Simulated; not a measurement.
System: C (slab).

```yaml
crystal:
  lattice:
    - [2.46498, 0.00000, 0.00000]
    - [0.00000, 7.97715, 0.00000]
    - [0.00000, 0.00000, 26.42057]
  atoms:
    - { symbol: C, position: [0.50000, 0.98011, 0.27632] }
    - { symbol: C, position: [0.50000, 0.90407, 0.32551] }
    - { symbol: C, position: [0.50000, 0.15678, 0.28562] }
    - { symbol: C, position: [0.00000, 0.88526, 0.35236] }
    - { symbol: C, position: [0.00000, 0.23854, 0.29762] }
    - { symbol: C, position: [0.00000, 0.89113, 0.40637] }
    - { symbol: C, position: [0.00000, 0.36369, 0.33631] }
    - { symbol: C, position: [0.50000, 0.90468, 0.43307] }
    - { symbol: C, position: [0.50000, 0.41013, 0.35946] }
    - { symbol: C, position: [0.50000, 0.93817, 0.48594] }
    - { symbol: C, position: [0.50000, 0.47707, 0.40933] }
    - { symbol: C, position: [0.00000, 0.95686, 0.51232] }
    - { symbol: C, position: [0.00000, 0.50152, 0.43529] }
    - { symbol: C, position: [0.00000, 0.99750, 0.56471] }
    - { symbol: C, position: [0.00000, 0.54216, 0.48768] }
    - { symbol: C, position: [0.50000, 0.02195, 0.59067] }
    - { symbol: C, position: [0.50000, 0.56085, 0.51406] }
    - { symbol: C, position: [0.50000, 0.08889, 0.64054] }
    - { symbol: C, position: [0.50000, 0.59433, 0.56693] }
    - { symbol: C, position: [0.00000, 0.13533, 0.66369] }
    - { symbol: C, position: [0.00000, 0.60788, 0.59363] }
    - { symbol: C, position: [0.00000, 0.26047, 0.70238] }
    - { symbol: C, position: [0.00000, 0.61375, 0.64764] }
    - { symbol: C, position: [0.50000, 0.34224, 0.71438] }
    - { symbol: C, position: [0.50000, 0.59495, 0.67449] }
    - { symbol: C, position: [0.50000, 0.51891, 0.72368] }
```

All numbers below come from an electronic-structure code, DFT PBE+D3(BJ), scalar-relativistic, plane waves, PAW.

Q: What can the converged valence pseudo-density and electron localisation function tell about the bonding?

A: C–C (1.43 Å): ρ at the midpoint is about 2 e/Å³; the ELF peaks at about 0.95 between the atoms (a covalent bond).

Q: Does the calculation give a band gap?

A: It is gapped, with a Kohn–Sham gap of 0.31 eV on the k-point mesh (the band edges may lie off the mesh, which would make the gap smaller).

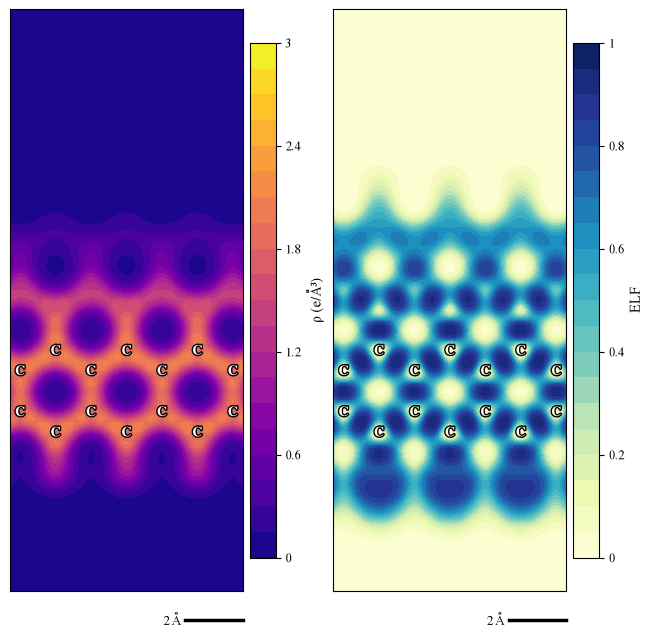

Computed valence pseudo-density and electron localisation function on the (010) plane of the calculation cell, a cut from vacuum to vacuum, in this order. Atoms just off the plane (C, 0.3 Å away) can leave unmarked features too.

In a PAW calculation such maps are meaningful between the atoms, not at the nuclei.

Time and hardware: the PBE+D3(BJ) relaxation behind this (26 atoms in its input) took 9.2 min (wall time) on 4 threads of Intel Xeon 6975P-C (Granite Rapids), with a peak memory of 1.8 GiB. Launch command: `dft run input.yaml --threads 4 --pin off --max-ram 10240MiB --backend cpu --events-out ev --progress --plain --runs-dir out`. The host was shared with other jobs. The program was a development build.
